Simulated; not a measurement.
# Energy of Cd along a strain of the cell

System: Cd (2 atoms in the cell).
Method: DFT PBEsol, scalar-relativistic, plane waves, PAW, no spin polarisation.

The 7 runs differ only in the geometry, by a strain of the cell at fixed fractional positions. Against run 4, the strain is εzz = η. The structure derives from an entry of the Crystallography Open Database.

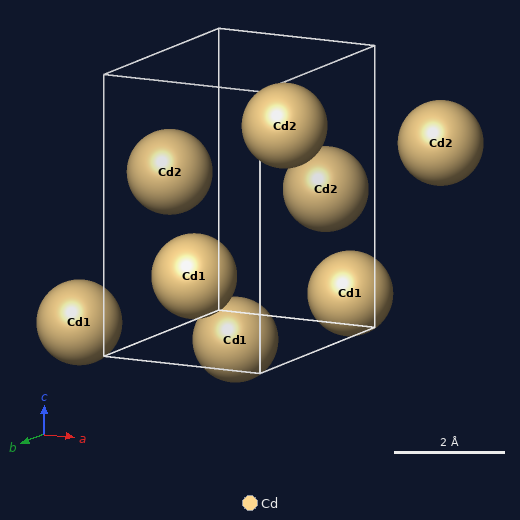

Figure 1. The structure of run 4 (spheres-only view of the cell of the calculation, repeated 2 × 2 × 1, seen at an oblique angle; atoms are numbered from 1 in the order of the input). An atom can appear more than once, as a periodic image.

## Input of run 4
```yaml
crystal:
  lattice:
    - [2.944213466, 0.0, 0.0]
    - [-1.472106733, 2.5497636557, 0.0]
    - [0.0, 0.0, 5.6103138558]
  atoms:
    - { symbol: Cd, position: [0.3333333333, 0.6666666667, 0.25] }
    - { symbol: Cd, position: [0.6666666667, 0.3333333333, 0.75] }
basis:
  ecutwfc: 420
kpoints:
  mp_grid: { grid: [24, 24, 10] }
hamiltonian:
  xc: pbesol
scf:
  occupations: { method: gaussian, width: 0.1 }
output:
  forces: true
  stress: true
  eigenvalues: true
```

Command:
```bash
dft run input.yaml --threads 1 --pin off --max-ram 2560MiB --backend cpu --events-out ev --progress --plain --runs-dir out
```

Run 3 differs from it as follows:
```diff
-    - [0.0, 0.0, 5.6103138558]
+    - [0.0, 0.0, 5.4981075787]
```

## Results, with one run withheld

```csv
run,strain parameter η (%),"free energy per atom, from the lowest run given (meV)",pressure (GPa)
1,−6.0000,14.35,3.49
2,−4.0000,6.08,2.14
3,−2.0000,?,?
4,0.0000,0.00,0.03
5,2.0000,2.32,−0.76
6,4.0000,7.34,−1.39
7,6.0000,14.50,−1.94
```

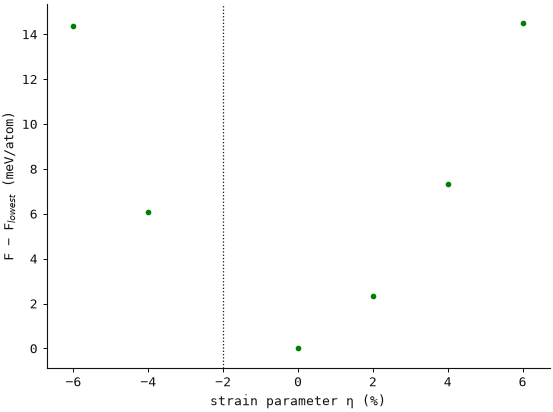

Figure 2. Free energy per atom of the runs given; the dotted line marks run 3.

What should run 3 give?

A cubic polynomial in the coordinate, fitted to the 6 runs given, misses them by at most 0.20 meV per atom. With x = η − 0.3333, it reads F = 0.33783 + 0.54176 x + 0.38966 x² − 0.0074321 x³ (meV per atom). At run 3 it gives 1.29 meV per atom, and the run itself gives 1.13. The fit has its minimum at η = −0.3486 %.

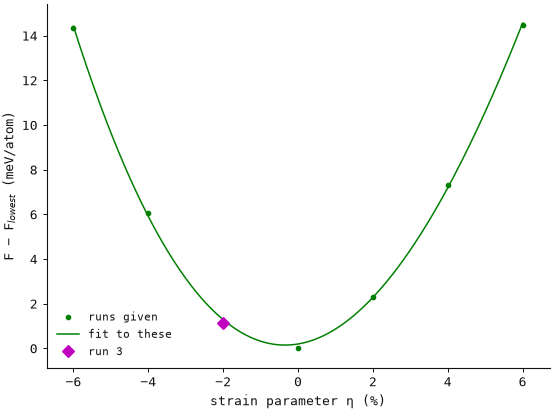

Figure 3. The fit and the withheld run.

## Output, shortened to warnings, some set-up lines, iterations and results (run 3)
```
Basis set: ecut = 420 eV, 799 PW (Γ), exchange–correlation on 40×40×80 points (8 copies of the dense FFT grid, shifted against one another)
Symmetry: 24 space group operations
k-points: 366 of 5760
Initial density: superposition of atomic densities (neutral atoms: chi_scale 0, normalization atom), corrected by the library's trained network
[...]
SCF iter   1: F=—  HF=-16368.126453 eV  |F-HF|=—  |Δ(HF+E_count)|=         —  Δρ=6.17e-3  dr2=1.36e-2  ethr=1.77e-3  ⟨swp⟩=5.5  Hψ=33440  notcnv=0
SCF iter   2: F=—  HF=-16368.122757 eV  |F-HF|=—  |Δ(HF+E_count)|=   3.70e-3  Δρ=1.88e-3  dr2=1.64e-3  ethr=3.40e-5  ⟨swp⟩=2.7  Hψ=17647  notcnv=0
SCF iter   3: F=—  HF=-16368.122211 eV  |F-HF|=—  |Δ(HF+E_count)|=   5.47e-4  Δρ=6.63e-4  dr2=1.68e-4  ethr=4.10e-6  ⟨swp⟩=2.1  Hψ=12062  notcnv=0
SCF iter   4: F=—  HF=-16368.122162 eV  |F-HF|=—  |Δ(HF+E_count)|=   4.90e-5  Δρ=1.36e-4  dr2=6.77e-6  ethr=4.19e-7  ⟨swp⟩=2.2  Hψ=13520  notcnv=0
SCF iter   5: F=—  HF=-16368.122172 eV  |F-HF|=—  |Δ(HF+E_count)|=   1.05e-5  Δρ=2.94e-5  dr2=3.84e-7  ethr=1.69e-8  ⟨swp⟩=2.3  Hψ=13053  notcnv=0
SCF iter   6: F=-16368.122172 eV  HF=-16368.122172 eV  |F-HF|=1.87e-10  |Δ(HF+E_count)|=   4.16e-8  Δρ=4.46e-6  dr2=6.70e-9  ethr=2.50e-10  ⟨swp⟩=5.0  Hψ=33865  notcnv=0
SCF 1 converged in 6 iterations: F = -16368.122172 eV  dr2 = 6.70e-9
SCF converged after 6 iterations
Free energy (F): -16368.122172 eV
Harris-Foulkes:  -16368.122172 eV  (|F-HF|=1.87e-10)
Internal energy: -16368.120657 eV  (E = F + TS)
E sigma→0 (E₀):  -16368.121415 eV
Entropy (-TS):   -0.001515 eV (-0.758 meV/atom)
Fermi energy:    15.396281 eV
--- Per-component energies (eV) ---
  E_band       = -762.172894
  E_kinetic    = 1010.240014
  E_local      = -5725.596010  (includes V_loc(G=0)·N_el)
  E_nonlocal   = 70.181322
  E_hartree    = 2700.808988
  E_xc         = -352.324611
  E_vxc        = -443.976279  (∫ρ·V_xc dr)
  E_paw        = -8024.769426  (= ΣΔE_a)
  E_vpaw       = -1074.637934  (= ΣTr[D̂ρ^β])
  E_aug_tail   = 0.000026  (compensation charges beyond the density's cutoff)
  E_ewald      = -6047.344880
  E_core_change = 0.683919  (= ΣΔE_core)
  E_smearing   = -0.001515  (= −TS)
  E_closure    = 0.000000  (closes the sum)
  Σ components = -16368.122172   (vs F -16368.122172, Δ=0.00e0)
--- Forces (eV/Å), atoms counted from 1 ---
  atom   1  Cd    -0.00000000    -0.00000000     0.00000000
  atom   2  Cd    -0.00000000     0.00000000    -0.00000000
  max |Σ_I F_I| component: 3.70e-17 eV/Å
--- Stress (GPa, compression-positive) ---
        0.907717       0.000000       0.000000
        0.000000       0.907717       0.000000
        0.000000       0.000000       1.130217
  P = ⅓ Tr σ = 0.9819 GPa (9.819 kbar)
```

Cost: 7 timed runs behind this (PBEsol single point; inputs of 2 atoms) needed 11 to 13 s of wall time each (median 12 s), on one thread of Arm Neoverse V2. The hosts were shared, and the program was a development build.
